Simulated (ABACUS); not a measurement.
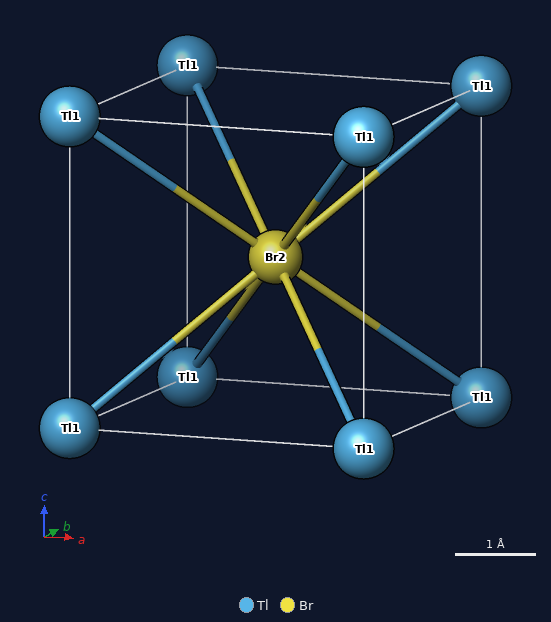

*The input geometry (ball-and-stick view of the cell of the calculation, seen slightly off an axis; atoms are numbered from 1 in the order of the input).*

**Band-structure run, with input and output: TlBr**

System: TlBr (Pm-3m, 2 atoms in the cell).
Method: Kohn-Sham DFT of a periodic cell, PBE, unnamed-code NC PBE, no spin polarisation (ABACUS 3.10.1).

The structure derives from an entry of the Crystallography Open Database. It belongs to a series of runs on one base structure; here: bands on the converged density.

Input file:
```
INPUT_PARAMETERS
suffix              TlBr
calculation         nscf
basis_type          lcao
pseudo_dir          ./
orbital_dir         ./
symmetry            -1
dft_functional      pbe
ecutwfc             100.0
pseudo_rcut         10
nspin               1
nbands              20
ks_solver           genelpa
smearing_method     fd
smearing_sigma      0.00367493
scf_thr             1e-07
scf_nmax            100
mixing_type         broyden
mixing_beta         0.7
init_chg            file
out_band            1
```

File STRU:
```
ATOMIC_SPECIES
Tl 204.3800 Tl.upf
Br 79.9040 Br.upf

NUMERICAL_ORBITAL
Tl_confined-atom_8au_3s3p3d1f.orb
Br_confined-atom_7au_3s3p2d1f.orb

LATTICE_CONSTANT
1.8897261246

LATTICE_VECTORS
3.9800000000 0.0000000000 0.0000000000
0.0000000000 3.9800000000 0.0000000000
0.0000000000 0.0000000000 3.9800000000

ATOMIC_POSITIONS
Direct

Tl
0.0
1
0.0000000000 0.0000000000 0.0000000000 1 1 1

Br
0.0
1
0.5000000000 0.5000000000 0.5000000000 1 1 1
```

File KPT:
```
K_POINTS
8
Line
0.00000000 0.00000000 0.00000000 10 // G
0.00000000 0.50000000 0.00000000 10 // X
0.50000000 0.50000000 0.00000000 10 // M
0.00000000 0.00000000 0.00000000 10 // G
0.50000000 0.50000000 0.50000000 10 // R
0.00000000 0.50000000 0.00000000 1 // X
0.50000000 0.50000000 0.00000000 10 // M
0.50000000 0.50000000 0.50000000 1 // R
```

Run on 4 threads of Intel Xeon (Granite Rapids), 16 GiB of memory available, shared host.

Launch command:
```bash
OMP_NUM_THREADS=1 mpirun -np 4 abacus > log
```

Output:
```
ABACUS v3.10.1

               Atomic-orbital Based Ab-initio Computation at UStc

 ------------------------------------------------------------------------------------

 READING GENERAL INFORMATION
                           global_out_dir = OUT.TlBr/
                           global_in_card = INPUT
                               pseudo_dir = ./
                              orbital_dir = ./
                                    DSIZE = 4
                                    GSIZE = 1

 READING UNITCELL INFORMATION
                                    ntype = 2
                  lattice constant (Bohr) = 1.88973
              lattice constant (Angstrom) = 1

 READING ATOM TYPE 1
                               atom label = Tl
                      L=0, number of zeta = 3
                      L=1, number of zeta = 3
                      L=2, number of zeta = 3
                      L=3, number of zeta = 1
             number of atom for this type = 1

 READING ATOM TYPE 2
                               atom label = Br
                      L=0, number of zeta = 3
                      L=1, number of zeta = 3
                      L=2, number of zeta = 2
                      L=3, number of zeta = 1
             number of atom for this type = 1

                        TOTAL ATOM NUMBER = 2
DIRECT COORDINATES
    atom                   x                   y                   z     mag                  vx                  vy                  vz
taud_Tl1            0.0000000000        0.0000000000        0.0000000000  0.0000        0.0000000000        0.0000000000        0.0000000000
taud_Br1            0.5000000000        0.5000000000        0.5000000000  0.0000        0.0000000000        0.0000000000        0.0000000000

                          Volume (Bohr^3) = 425.447
                             Volume (A^3) = 63.0447

 Lattice vectors: (Cartesian coordinate: in unit of a_0)
                +3.98                  +0                  +0
                   +0               +3.98                  +0
                   +0                  +0               +3.98
 Reciprocal vectors: (Cartesian coordinate: in unit of 2 pi/a_0)
            +0.251256                  -0                  +0
                   -0           +0.251256                  -0
                   +0                  -0           +0.251256
 The esolver type has been set to : ksdft_lcao

                PAO radial cut off (Bohr) = 10

 Read in pseudopotential file is Tl.upf
                     pseudopotential type = NC
          exchange-correlation functional = PBE
                 nonlocal core correction = 1
                        valence electrons = 13
                                     lmax = 3
                           number of zeta = 3
                     number of projectors = 9
                           L of projector = 0
                           L of projector = 0
                           L of projector = 0
                           L of projector = 1
                           L of projector = 1
                           L of projector = 1
                           L of projector = 2
                           L of projector = 2
                           L of projector = 3
                PAO radial cut off (Bohr) = 10

 Read in pseudopotential file is Br.upf
                     pseudopotential type = NC
          exchange-correlation functional = PBE
                 nonlocal core correction = 1
                        valence electrons = 7
                                     lmax = 2
                           number of zeta = 2
                     number of projectors = 6
                           L of projector = 0
                           L of projector = 0
                           L of projector = 1
                           L of projector = 1
                           L of projector = 2
                           L of projector = 2
     initial pseudo atomic orbital number = 13

 SETUP THE ELECTRONS NUMBER
            electron number of element Tl = 13
      total electron number of element Tl = 13
            electron number of element Br = 7
      total electron number of element Br = 7
            AUTOSET number of electrons:  = 20
                           occupied bands = 10
                                   NLOCAL = 63
                                   NBANDS = 20
                                   NBANDS = 20
                                   NLOCAL = 63

%%%%%%%%%%%%%%%%%%%%%%%%%%%%%%%%%%%%%%%%%%%%%%%%%%%%%%%%%%%%%%%%%%%%%%%%%%%%%%%%%%%%%%%%%%%%%%%%%%%%%%%%%%
 Warning: the number of valence electrons in pseudopotential > 3 for Tl: [Xe] 4f14 5d10 6s2 6p1
 Pseudopotentials with additional electrons can yield (more) accurate outcomes, but may be less efficient.
 If you're confident that your chosen pseudopotential is appropriate, you can safely ignore this warning.
%%%%%%%%%%%%%%%%%%%%%%%%%%%%%%%%%%%%%%%%%%%%%%%%%%%%%%%%%%%%%%%%%%%%%%%%%%%%%%%%%%%%%%%%%%%%%%%%%%%%%%%%%%

 SETUP THE PLANE WAVE BASIS
 energy cutoff for charge/potential (unit:Ry) = 400
            fft grid for charge/potential = [ 48, 48, 48 ]
                        fft grid division = [ 4, 4, 4 ]
        big fft grid for charge/potential = [ 12, 12, 12 ]
                                     nbxx = 432
                                     nrxx = 27648

 SETUP PLANE WAVES FOR CHARGE/POTENTIAL
                    number of plane waves = 57555
                         number of sticks = 1789

 PARALLEL PW FOR CHARGE/POTENTIAL
     PROC   COLUMNS(POT)             PW
        1            448          14392
        2            447          14387
        3            447          14389
        4            447          14387
 --------------- sum -------------------
        4           1789          57555
                            number of |g| = 469
                                  max |g| = 36.1733
                                  min |g| = 0.0631297

----------- Double Check Mixing Parameters Begin ------------
mixing_type: broyden
mixing_beta: 0.7
mixing_gg0: 1
mixing_gg0_min: 0.1
mixing_ndim: 8
----------- Double Check Mixing Parameters End ------------

 SETUP K-POINTS
                                    nspin = 1
                                   nkstot = 62
K-POINTS DIRECT COORDINATES
 KPOINTS    DIRECT_X    DIRECT_Y    DIRECT_Z  WEIGHT
       1  0.00000000  0.00000000  0.00000000  1.0000
       2  0.00000000  0.05000000  0.00000000  1.0000
       3  0.00000000  0.10000000  0.00000000  1.0000
       4  0.00000000  0.15000000  0.00000000  1.0000
       5  0.00000000  0.20000000  0.00000000  1.0000
       6  0.00000000  0.25000000  0.00000000  1.0000
       7  0.00000000  0.30000000  0.00000000  1.0000
       8  0.00000000  0.35000000  0.00000000  1.0000
       9  0.00000000  0.40000000  0.00000000  1.0000
      10  0.00000000  0.45000000  0.00000000  1.0000
      11  0.00000000  0.50000000  0.00000000  1.0000
      12  0.05000000  0.50000000  0.00000000  1.0000
      13  0.10000000  0.50000000  0.00000000  1.0000
      14  0.15000000  0.50000000  0.00000000  1.0000
      15  0.20000000  0.50000000  0.00000000  1.0000
      16  0.25000000  0.50000000  0.00000000  1.0000
      17  0.30000000  0.50000000  0.00000000  1.0000
      18  0.35000000  0.50000000  0.00000000  1.0000
      19  0.40000000  0.50000000  0.00000000  1.0000
      20  0.45000000  0.50000000  0.00000000  1.0000
      21  0.50000000  0.50000000  0.00000000  1.0000
      22  0.45000000  0.45000000  0.00000000  1.0000
      23  0.40000000  0.40000000  0.00000000  1.0000
      24  0.35000000  0.35000000  0.00000000  1.0000
      25  0.30000000  0.30000000  0.00000000  1.0000
      26  0.25000000  0.25000000  0.00000000  1.0000
      27  0.20000000  0.20000000  0.00000000  1.0000
      28  0.15000000  0.15000000  0.00000000  1.0000
      29  0.10000000  0.10000000  0.00000000  1.0000
      30  0.05000000  0.05000000  0.00000000  1.0000
[... 32 further k points ...]

           k-point number in this process = 62
       minimum distributed K point number = 62

[... K-POINTS CARTESIAN COORDINATES: 62 rows ...]

[... K-POINTS DIRECT COORDINATES: 62 rows ...]

 SETUP PLANE WAVES FOR WAVE FUNCTIONS
     energy cutoff for wavefunc (unit:Ry) = 100
              fft grid for wave functions = [ 48, 48, 48 ]
                    number of plane waves = 8829
                         number of sticks = 517

 PARALLEL PW FOR WAVE FUNCTIONS
     PROC   COLUMNS(POT)             PW
        1            129           2207
        2            129           2207
        3            129           2207
        4            130           2208
 --------------- sum -------------------
        4            517           8829

 SET NONLOCAL PSEUDOPOTENTIAL PROJECTORS
 SET NONLOCAL PSEUDOPOTENTIAL PROJECTORS
 max number of nonlocal projetors among all species is 9

 -------------------------------------------
 NONSELF-CONSISTENT
 -------------------------------------------

 SETUP SEARCHING RADIUS FOR PROGRAM TO SEARCH ADJACENT ATOMS
                  longest orb rcut (Bohr) = 8
   longest nonlocal projector rcut (Bohr) = 2.7
                     search radius (Bohr) = 21.4
              searching radius is (Bohr)) = 21.4
         searching radius unit is (Bohr)) = 1.89
                         PeriodicBoundary = 1
                        Radius(unit:lat0) = 11.3
                                   glayer = [ 4, 4, 4 ]
                             glayer_minus = [ 3, 3, 3 ]

Find the coordinate range of the input atom(unit:lat0).
                                  min_tau = [ -11.9, -11.9, -11.9 ]
                                  max_tau = [ 13.9, 13.9, 13.9 ]
                                BoxNumber = [ 7, 7, 7 ]

 SETUP EXTENDED REAL SPACE GRID FOR GRID INTEGRATION
                          real space grid = [ 48, 48, 48 ]
                 big cell numbers in grid = [ 12, 12, 12 ]
             meshcell numbers in big cell = [ 4, 4, 4 ]
                        extended fft grid = [ 13, 13, 13 ]
                dimension of extened grid = [ 39, 39, 39 ]
                            UnitCellTotal = 125
              Atom number in sub-FFT-grid = 2
    Local orbitals number in sub-FFT-grid = 63
                                ParaV.nnr = 62862
                                 init_chg = file
 try to read charge from file
 Read in the charge density: OUT.TlBr//TlBr-CHARGE-DENSITY.restart

 LCAO ALGORITHM --------------- ION=   1  ELEC=   1--------------------------------
[... levels at 62 k points of this process ...]

 Density error is 0.00000000000
----------------------------------------------------------
     Energy           Rydberg                 eV
----------------------------------------------------------
 E_KohnSham     -185.9188679120      -2529.5559693130
 E_KS(sigma->0) -185.9188679120      -2529.5559693126
 E_Harris       -185.9188679120      -2529.5559693130
 E_band         -2.7625516603        -37.5864435995
 E_one_elec     -30.1951145464       -410.8256095940
 E_Hartree      28.2091375054        383.8050057393
 E_xc           -82.2878943850       -1119.5842400581
 E_Ewald        -101.6449964860      -1382.9511253994
 E_entropy(-TS) -0.0000000001        -0.0000000008
 E_descf        0.0000000000         0.0000000000
 E_exx          0.0000000000         0.0000000000
 E_Fermi        0.4645652885         6.3207350173
----------------------------------------------------------

 charge density convergence is achieved
 final etot is -2529.5559693 eV
 EFERMI = 6.3207350173 eV

 STATE ENERGY(eV) AND OCCUPATIONS    NSPIN == 1
 1/62 kpoint (Cartesian) = 0.0000 0.0000 0.0000 (1797 pws)
       1       -8.37160      0.0322581
       2       -4.78487      0.0322581
       3       -4.78487      0.0322581
       4       -4.60772      0.0322581
       5       -4.60772      0.0322581
       6       -4.60772      0.0322581
       7       0.689720      0.0322581
       8        4.04510      0.0322581
       9        4.04510      0.0322581
      10        4.04510      0.0322581
      11        12.3882    6.41899e-55
      12        12.3882    6.41899e-55
      13        12.5776    1.45143e-56
      14        12.5776    1.45143e-56
      15        12.5776    1.45143e-56
      16        17.0903        0.00000
      17        18.8132        0.00000
      18        18.8132        0.00000
      19        18.8132        0.00000
      20        21.4133        0.00000

 2/62 kpoint (Cartesian) = 0.0000 0.012563 0.0000 (1799 pws)
       1       -8.36623      0.0322581
       2       -4.78462      0.0322581
       3       -4.78161      0.0322581
       4       -4.60922      0.0322581
       5       -4.60922      0.0322581
       6       -4.60758      0.0322581
       7       0.667078      0.0322581
       8        4.05603      0.0322581
       9        4.05603      0.0322581
      10        4.05879      0.0322581
      11        12.0107    1.21918e-51
      12        12.4048    4.60101e-55
      13        12.5410    3.02136e-56
      14        12.5410    3.02136e-56
      15        12.8824    3.27226e-59
      16        17.2487        0.00000
      17        18.7692        0.00000
      18        18.7692        0.00000
      19        18.8156        0.00000
      20        20.6056        0.00000

 3/62 kpoint (Cartesian) = 0.0000 0.025126 0.0000 (1799 pws)
       1       -8.35056      0.0322581
       2       -4.78388      0.0322581
       3       -4.77217      0.0322581
       4       -4.61356      0.0322581
       5       -4.61356      0.0322581
       6       -4.60720      0.0322581
       7       0.601585      0.0322581
       8        4.08809      0.0322581
       9        4.08809      0.0322581
      10        4.10130      0.0322581
      11        11.4507    8.92369e-47
      12        12.4347    2.53017e-55
      13        12.4347    2.53017e-55
      14        12.4545    1.70530e-55
      15        13.2751    1.26901e-62
      16        17.6606        0.00000
      17        18.6741        0.00000
      18        18.6741        0.00000
      19        18.8227        0.00000
      20        19.7091        0.00000

 4/62 kpoint (Cartesian) = 0.0000 0.037688 0.0000 (1787 pws)
       1       -8.32582      0.0322581
       2       -4.78274      0.0322581
       3       -4.75756      0.0322581
       4       -4.62032      0.0322581
       5       -4.62032      0.0322581
       6       -4.60660      0.0322581
       7       0.500293      0.0322581
       8        4.13899      0.0322581
       9        4.13899      0.0322581
      10        4.17612      0.0322581
      11        10.8129    3.09223e-41
      12        12.2698    6.85290e-54
      13        12.2698    6.85290e-54
      14        12.5360    3.33536e-56
      15        13.7462    1.02825e-66
      16        18.1964        0.00000
      17        18.5980        0.00000
      18        18.5980        0.00000
      19        18.8337        0.00000
      20        18.8960        0.00000

 5/62 kpoint (Cartesian) = 0.0000 0.050251 0.0000 (1797 pws)
       1       -8.29409      0.0322581
       2       -4.78129      0.0322581
       3       -4.73932      0.0322581
       4       -4.62879      0.0322581
       5       -4.62879      0.0322581
       6       -4.60586      0.0322581
       7       0.374033      0.0322581
       8        4.20485      0.0322581
       9        4.20485      0.0322581
      10        4.28705      0.0322581
      11        10.1445    1.97614e-35
      12        12.0633    4.26322e-52
      13        12.0633    4.26322e-52
      14        12.6477    3.57646e-57
      15        14.3184    1.10172e-71
      16        18.1666        0.00000
      17        18.5907        0.00000
      18        18.5907        0.00000
      19        18.7419        0.00000
      20        18.8478        0.00000

 6/62 kpoint (Cartesian) = 0.0000 0.062814 0.0000 (1795 pws)
       1       -8.25817      0.0322581
       2       -4.77970      0.0322581
       3       -4.71938      0.0322581
       4       -4.63814      0.0322581
       5       -4.63814      0.0322581
       6       -4.60504      0.0322581
       7       0.236007      0.0322581
       8        4.28027      0.0322581
       9        4.28027      0.0322581
      10        4.43640      0.0322581
      11        9.48117    1.14136e-29
      12        11.8364    3.98567e-50
      13        11.8364    3.98567e-50
      14        12.7861    2.24465e-58
      15        14.9914    1.57020e-77
      16        17.5177        0.00000
      17        18.6722        0.00000
      18        18.6722        0.00000
      19        18.8636        0.00000
      20        19.2315        0.00000

[... levels at 56 further k points ...]

 --------------------------------------------
 !FINAL_ETOT_IS -2529.555969312992 eV
 --------------------------------------------

 Output bands in file: OUT.TlBr/BANDS_1.dat
```

Standard output:
```
ABACUS v3.10.1

               Atomic-orbital Based Ab-initio Computation at UStc

%%%%%%%%%%%%%%%%%%%%%%%%%%%%%%%%%%%%%%%%%%%%%%%%%%%%%%%%%%%%%%%%%%%%%%%%%%%%%%%%%%%%%%%%%%%%%%%%%%%%%%%%%
 Warning: the number of valence electrons in pseudopotential > 3 for Tl: [Xe] 4f14 5d10 6s2 6p1
 Pseudopotentials with additional electrons can yield (more) accurate outcomes, but may be less efficient.
 If you're confident that your chosen pseudopotential is appropriate, you can safely ignore this warning.
%%%%%%%%%%%%%%%%%%%%%%%%%%%%%%%%%%%%%%%%%%%%%%%%%%%%%%%%%%%%%%%%%%%%%%%%%%%%%%%%%%%%%%%%%%%%%%%%%%%%%%%%%

 UNIFORM GRID DIM        : 48 * 48 * 48
 UNIFORM GRID DIM(BIG)   : 12 * 12 * 12
 ---------------------------------------------------------
 ---------------------------------------------------------
 SPIN    KPOINTS         PROCESSORS  THREADS     NBASE
 1       62              4           4           63
 ---------------------------------------------------------
 Use Systematically Improvable Atomic bases
 ---------------------------------------------------------
 ELEMENT ORBITALS        NBASE       NATOM       XC
 Tl      3s3p3d1f-8au    34          1
 Br      3s3p2d1f-7au    29          1
 ---------------------------------------------------------
 Initial plane wave basis and FFT box
 ---------------------------------------------------------
 -------------------------------------------
 NONSELF-CONSISTENT :
 -------------------------------------------
 START CHARGE      : file
 ITER       ETOT/eV          EDIFF/eV         DRHO     TIME/s
 GE1     -2.52955597e+03   0.00000000e+00   0.0000e+00   0.29
```

Results in brief:

| quantity | value |
| --- | --- |
| outcome | converged |
| space group (tolerance 0.01 Å) | Pm-3m (221) |
| electrons treated | 20 |
| Fermi energy of the self-consistent step | 6.336 eV |
| gap on the band path | 1.91 eV |
| wall time | 0.84 s (CPU time 2.9 s) |
| peak memory | 0.52 GiB |

Points of doubt noted for this run: home made orbitals. Spin–orbit coupling is left out, which matters for Tl.
